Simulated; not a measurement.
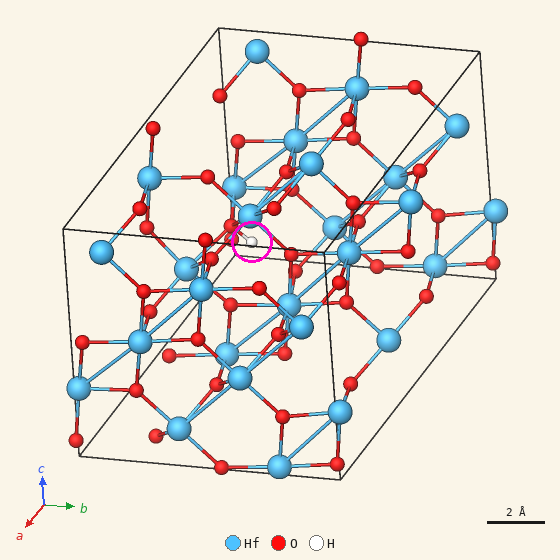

Shown here is a ball-and-stick view of the crystal, taken from a general direction. The outline marks the supercell. The host is HfO2, in a cell of 48 sites, and the cell carries a charge of +1. A ring marks the defect's site.

Q: Which defect is modelled here, and what are its neighbours?

A: An interstitial hydrogen atom. It is bonded to one O at about 1.0 Å. Some metal-metal contacts may not be counted.

The atoms were relaxed in the host's cell with the program, DFT PBEsol, scalar-relativistic, plane waves, PAW.

Run time: the PBEsol relaxation behind this (49 atoms in its input) took 6.6 min on 4 threads of AMD EPYC 7B13 (Zen 3), with a peak memory of 4.1 GiB. The machine was shared, and the program was a development build.
